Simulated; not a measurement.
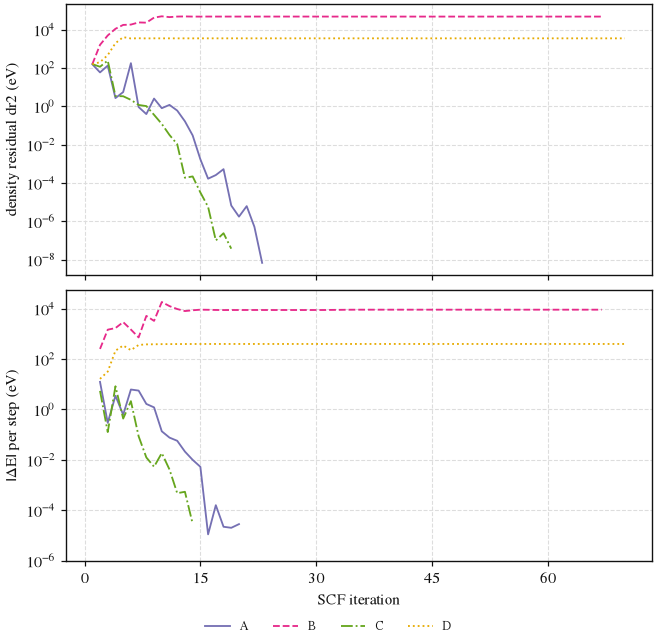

Convergence of one system under several settings.
- system: Co₃O₄ (Fd-3m, 14 atoms in the cell)
- method: unnamed code, DFT, PBE, PAW, plane waves, scalar-relativistic; cutoff 420 eV, 3×3×3 k-mesh, Fermi–Dirac smearing of 0.1 eV, collinear spins

A: default SCF settings
B: linear mixing, beta 0.7, no preconditioner
C: Broyden, beta 0.4, magnetisation mixing 0.4
D: linear mixing, beta 0.3, no preconditioner

Question: Which runs converged, and in how many iterations?

Answer: Run C converged in 19 iterations. Run A converged in 23 iterations. Run B was cut off by the time limit at iteration 67 (the residual grew by about 2 orders of magnitude and ended in a two-step oscillation). Run D stopped unconverged after 70 (a two-step oscillation).

Question: Which setting needs the fewest iterations here?

Answer: Run C (Broyden, beta 0.4, magnetisation mixing 0.4), with 19 against 23 for the next.

The converged runs agree in energy within 1 meV per atom.

Run times: 4 timed runs behind this (inputs of 14 atoms; 2 unconverged or failed) lasted 8.3 s to 4.6 min of wall time each, on 2 threads of Arm Neoverse V1. The hosts were shared with other jobs. The program was a development build.
